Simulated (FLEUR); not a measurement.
**TaS₂: 7 runs along one coordinate**

System: TaS₂ (P-3m1, 3 atoms in the cell).
Method: Kohn-Sham DFT of a periodic cell, PBE, all-electron, no spin polarisation (FLEUR MaX-R8.1 (later development tree)).

The 7 runs differ only in the geometry, by an even scaling of the cell at fixed fractional positions. The structure derives from an entry of the Crystallography Open Database.

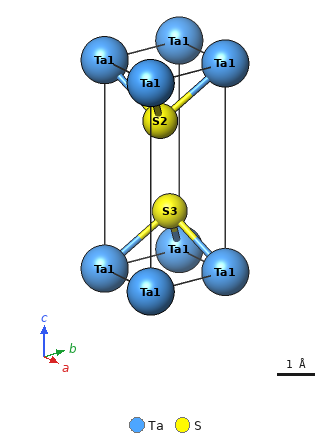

Figure 1. The structure of run 4 (ball-and-stick view of the cell of the calculation, seen slightly off an axis; atoms are numbered from 1 in the order of the input).

**Input of run 4**
```
<?xml version="1.0" encoding="UTF-8" standalone="no"?>
<fleurInput fleurInputVersion="0.39">
   <comment>
      TaS2                                                                                                
   </comment>
   <calculationSetup>
      <cutoffs Kmax="4.83" Gmax="15.0" GmaxXC="15.0" numbands="0"/>
      <scfLoop itmax="60" minDistance="0.00001" maxIterBroyd="15" imix="Anderson" alpha="0.05" precondParam="0.0" spinf="2.0" sdNocoIR="T"/>
      <coreElectrons ctail="T" frcor="F" kcrel="0" coretail_lmax="0"/>
      <xcFunctional name="pbe" relativisticCorrections="F"/>
      <magnetism jspins="1"/>
      <soc l_soc="F" theta="0.0" phi="0.0" spav="F"/>
      <expertModes spex="0" secvar="F"/>
      <geometryOptimization l_f="T" forcealpha="1.0" forcemix="BFGS" epsdisp="0.0005" epsforce="0.0002"/>
      <ldaU l_linMix="F" mixParam="0.05" spinf="1.0"/>
   </calculationSetup>
   <cell>
      <bzIntegration valenceElectrons="39.0" mode="hist" fermiSmearingEnergy="0.00183747">
         <kPointListSelection listName="default-1"/>
         <!-- k-points included here -->
         <xi:include xmlns:xi="http://www.w3.org/2001/XInclude" href="kpts.xml"> </xi:include>
      </bzIntegration>
      <!-- symmetry operations included here -->
      <xi:include xmlns:xi="http://www.w3.org/2001/XInclude" href="sym.xml"> </xi:include>
      <bulkLattice scale="1.0">
         <bravaisMatrix>
            <row-1>    6.3305825174099999     0.0000000000000000     0.0000000000000000</row-1>
            <row-2>   -3.1652912587049999     5.4824452808725237     0.0000000000000000</row-2>
            <row-3>    0.0000000000000000     0.0000000000000000    11.0737950901560005</row-3>
         </bravaisMatrix>
      </bulkLattice>
   </cell>
   <atomSpecies>
      <species name="Tantalum (Ta)" element="Ta" atomicNumber="73">
         <mtSphere radius="2.4" gridPoints="819" logIncrement="0.016"/>
         <atomicCutoffs lmax="10" lnonsphr="8"/>
         <electronConfig flipSpins="F">
            <coreConfig>(1s1/2) (2s1/2) (2p1/2) (2p3/2) (3s1/2) (3p1/2) (3p3/2) (4s1/2) (3d3/2) (3d5/2) (4p1/2) (4p3/2) (4d3/2) (4d5/2)</coreConfig>
            <valenceConfig>(5s1/2) (5p1/2) (5p3/2) (6s1/2) (4f5/2) (4f7/2) (5d3/2) (5d5/2)</valenceConfig>
            <stateOccupation state="(5d3/2)" spinUp="0.600000" spinDown="0.600000"/>
            <stateOccupation state="(5d5/2)" spinUp="0.900000" spinDown="0.900000"/>
         </electronConfig>
         <energyParameters s="6" p="6" d="5" f="4"/>
         <lo type="SCLO" l="0" n="5" eDeriv="0"/>
         <lo type="SCLO" l="1" n="5" eDeriv="0"/>
         <lo type="SCLO" l="2" n="5" eDeriv="2"/>
         <lo type="SCLO" l="3" n="4" eDeriv="2"/>
      </species>
      <species name="Sulfur (S)" element="S" atomicNumber="16">
         <mtSphere radius="1.72" gridPoints="585" logIncrement="0.02"/>
         <atomicCutoffs lmax="8" lnonsphr="6"/>
         <electronConfig flipSpins="F">
            <coreConfig>(1s1/2) (2s1/2) (2p1/2) (2p3/2)</coreConfig>
            <valenceConfig>(3s1/2) (3p1/2) (3p3/2)</valenceConfig>
            <stateOccupation state="(3p1/2)" spinUp="0.666667" spinDown="0.666667"/>
            <stateOccupation state="(3p3/2)" spinUp="1.333333" spinDown="1.333333"/>
         </electronConfig>
         <energyParameters s="3" p="3" d="3" f="4"/>
         <lo type="SCLO" l="0" n="3" eDeriv="2"/>
         <lo type="SCLO" l="1" n="3" eDeriv="2"/>
         <lo type="SCLO" l="2" n="3" eDeriv="2"/>
         <lo type="SCLO" l="3" n="4" eDeriv="2"/>
      </species>
   </atomSpecies>
   <atomGroups>
      <atomGroup species="Tantalum (Ta)">
         <relPos label="                   1">.0000000000 .0000000000 .0000000000</relPos>
         <force calculate="T" relaxXYZ="TTT"/>
      </atomGroup>
      <atomGroup species="Sulfur (S)">
         <relPos label="                   2">-1.000/3.000 1.000/3.000 -1.000/4.000</relPos>
         <relPos label="                   3">1.000/3.000 -1.000/3.000 1.000/4.000</relPos>
         <force calculate="T" relaxXYZ="TTT"/>
      </atomGroup>
   </atomGroups>
   <output dos="F" band="F" slice="F">
      <checks vchk="F" cdinf="F"/>
      <bandDOS minEnergy="-.5*Htr" maxEnergy="0.5*Htr" sigma="0.015" storeEVData="T"/>
      <vacuumDOS vacdos="F" integ="F" star="F" nstars="0" locx1="0.0" locy1="0.0" locx2="0.0" locy2="0.0" nstm="0" tworkf="0.0"/>
      <unfoldingBand unfoldBand="F" supercellX="1" supercellY="1" supercellZ="1"/>
      <plotting iplot="0" polar="F">
         <plot TwoD="T" vec1="  1.0  0.0  0.0" vec2="  0.0  1.0  0.0" vec3="  0.0  0.0  1.0" zero="  0.0  0.0  0.0" file="plot"/>
      </plotting>
      <chargeDensitySlicing numkpt="0" minEigenval="0.0" maxEigenval="0.0" nnne="0" pallst="F"/>
      <specialOutput eonly="F"/>
      <moessbauerParams electricFieldGradient="T" isomerShift="T" coreHyperfine="T" valenceHyperfine="T"/>
      <magneticCircularDichroism mcd="F" energyLo="-10.0" energyUp="0.0"/>
   </output>
  <!-- We include the file relax.xml here to enable relaxations (see documentation) -->
  <xi:include xmlns:xi="http://www.w3.org/2001/XInclude" href="relax.xml"> <xi:fallback/> </xi:include>
</fleurInput>
```

Command:
```bash
inpgen -f crystal.txt -profile fastHighL; fleur_MPI
```

Run 2 has the same physical settings and fractional positions; its lattice vectors (Å) are:
```
   3.304724    0.000000    0.000000
  -1.652362    2.861975    0.000000
   0.000000    0.000000    5.780801
```

**Results, with one run withheld**

| run | volume per atom (Å³) | free energy per atom, from the lowest run given (meV) |
| --- | --- | --- |
| 1 | 17.845 | 137.23 |
| 2 | 18.225 | ? |
| 3 | 18.605 | 60.26 |
| 4 | 18.984 | 34.62 |
| 5 | 19.364 | 16.48 |
| 6 | 19.744 | 5.15 |
| 7 | 20.123 | 0.00 |

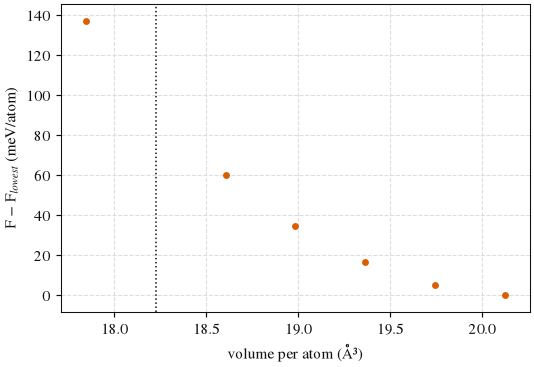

Figure 2. Free energy per atom of the runs given; the dotted line marks run 2.

Estimate the energy of run 2 from the others.

A cubic polynomial in V^(−2/3) (the Birch–Murnaghan form), fitted to the 6 runs given, misses them by at most 0.02 meV per atom. With x = V^(−2/3) − 0.14002 Å⁻², it reads F = 29.06 + 10660 x + 9.6377e+05 x² + 1.5809e+05 x³ (meV per atom). At run 2 it gives 94.18 meV per atom, and the run itself gives 94.19. The fit has no minimum inside this range.

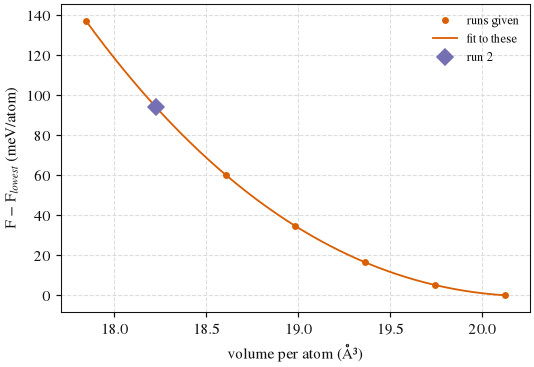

Figure 3. The fit and the withheld run.

**Output (run 2)**
```
Welcome to FLEUR        (www.flapw.de)
      MaX-Release 8.1          (www.max-centre.eu)

 ========== k-point set info ==========
 Selected k-point list: default-1
 k-point list type: mesh
 9 x 9 x 5
 Number of k points: 50

 ------------Calculation Setup---------------------------
 Number of MPI-tasks      :            1
 Number of PE/node        :            1
 Number of OMP-threads    :            1
 Most efficient MPI parallelization for:
           1           2           5          10          25          50
 Additional eigenvalue parallelization possible
 Number of basis functions:          797
 Approximate size of matrices (H+S) per k-point:         0.009 GB
 --------------------------------------------------------

 Iteration:     1   Distance:      10.81396461 me/bohr^3

 Iteration:     2   Distance:       9.72987064 me/bohr^3

 Iteration:     3   Distance:       4.60704215 me/bohr^3

 Iteration:     4   Distance:       2.44743027 me/bohr^3

 Iteration:     5   Distance:       1.80656435 me/bohr^3

 Iteration:     6   Distance:       1.15576650 me/bohr^3

 Iteration:     7   Distance:       0.88285801 me/bohr^3

 Iteration:     8   Distance:       0.23937728 me/bohr^3

 Iteration:     9   Distance:       0.04046680 me/bohr^3

 Iteration:    10   Distance:       0.01864255 me/bohr^3

 Iteration:    11   Distance:       0.00321742 me/bohr^3

 Iteration:    12   Distance:       0.00395785 me/bohr^3

 Iteration:    13   Distance:       0.00035896 me/bohr^3

 Iteration:    14   Distance:       0.00036777 me/bohr^3

 Iteration:    15   Distance:       0.00006333 me/bohr^3

 Iteration:    16   Distance:       0.00005706 me/bohr^3

 Iteration:    17   Distance:       0.00003912 me/bohr^3

 Iteration:    18   Distance:       0.00001271 me/bohr^3

 Iteration:    19   Distance:       0.00000703 me/bohr^3

 ********************************************************************
 Run finished successfully
 Stop message:
   all done
 ********************************************************************
```

Notes: Spin–orbit coupling is left out, which matters for Ta. The cell holds an odd number of electrons but the run has no spin polarisation.

Wall times with 3 atoms in the input: PBE equation of state (6 runs), 3 to 3.4 min each; PBE single point, 4.4 min. They ran on one thread of Arm Neoverse V2. This isn't a like-for-like benchmark. The hosts were shared, so the times are rough.
